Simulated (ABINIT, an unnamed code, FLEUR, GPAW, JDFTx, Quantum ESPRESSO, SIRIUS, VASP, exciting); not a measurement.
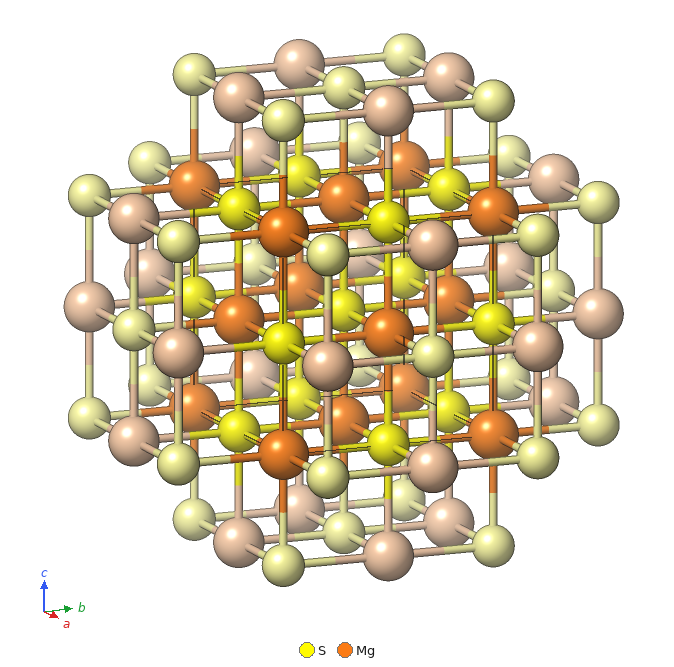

MgS, rock salt (NaCl type), space group Fm-3m (No. 225), a = 5.203 Å, b = 5.203 Å, c = 5.203 Å, α = 90.00°, β = 90.00°, γ = 90.00°. A ball-and-stick rendering, viewed slightly off an axis. Thin lines show the conventional unit cell, with boundary atoms drawn in all their periodic places. Bonds that leave the box are completed with the atoms at their other ends, in fainter colours. The cell is a structure as deposited in the Crystallography Open Database.

One fixed geometry in nine programs or potential sets. Alike in all runs: functional PBE; k mesh 9 × 9 × 9 on the run's cell of 2 atoms; occupations fermi-dirac, width 0.05 eV; no spin polarisation; no spin-orbit coupling. A dash marks a pressure that wasn't computed or isn't reliable.

| program | gap (eV) | pressure (GPa) |
| --- | --- | --- |
| VASP (PBE potentials, release 64 S, Mg) | 2.91 | 0.9 |
| exciting (all-electron) | 2.91 | - |
| JDFTx (PseudoDojo 0.5 standard) | ? | ? |
| FLEUR (all-electron) | 2.92 | - |
| Quantum ESPRESSO (SSSP 1.3 efficiency) | 2.90 | 0.8 |
| SIRIUS (PseudoDojo 0.4.1 standard) | 2.92 | 1.2 |
| unnamed code (unnamed-code PAW soft_1) | 2.92 | 1.2 |
| ABINIT (JTH PAW PBE v2.0) | 2.91 | 1.1 |
| GPAW (PAW data 1.2.1) | 2.92 | 1.1 |

Question: What does JDFTx (PseudoDojo 0.5 standard) give?

Answer: A gap of 2.92 eV and a pressure of 1.2 GPa. The other rows span 2.90 to 2.92 eV and 0.8 to 1.2 GPa.

Question: Is this cell larger or smaller than the equilibrium cell of this functional?

Answer: Smaller: all pressures given are positive (0.8 to 1.2 GPa), so its volume would grow, by the pressure over the bulk modulus to first order.

Gaps are the least found on the k-mesh; a mesh with odd divisions misses some points on the zone boundary, so where the band edges lie there the true gap is smaller. Plane-wave pressures hold the error of each finite cutoff.

Notes on single rows: JDFTx (PseudoDojo 0.5 standard): the empty levels aren't tightly converged.

How long it took:

- VASP: on 1 core of an AMD EPYC 7R13 (Zen 3), started by `mpirun -np 1 vasp_std > vasp.out`.
- exciting: on 1 thread of an Arm Neoverse V1, started by `OMP_NUM_THREADS=1 exciting_smp`.
- JDFTx: on 1 thread of an Arm Neoverse V1, started by `jdftx -c 1 -i MgS.in -o MgS.out`.
- FLEUR: on 1 thread of an Intel Xeon 6975P-C (Granite Rapids), started by `inpgen -f crystal.txt -profile fastHighL; fleur`.
- Quantum ESPRESSO: on 1 thread of an Arm Neoverse N1, started by `OMP_NUM_THREADS=1 pw.x -in pw.in > pw.out`.
- SIRIUS: on 1 thread of an Intel Xeon Platinum 8488C (Sapphire Rapids).
- unnamed code: 0.75 s of wall time on 1 thread of an Intel Xeon at 2.3 GHz, started by `dft run input.yaml --threads 1 --pin off --max-ram 3584MiB --backend cpu --events-out ev --progress --plain --runs-dir out`.
- ABINIT: on 1 thread of an Arm Neoverse V1, started by `abinit run.abi > log 2>&1`.
- GPAW: on 1 thread of an AMD EPYC 7R43 (Zen 3), started by `OMP_NUM_THREADS=1 python run.py`.

Each run was timed once on a shared host, so it is rough. A run may also have computed things that aren't shown. The unnamed code was a development build. The version of Quantum ESPRESSO was 7.5.
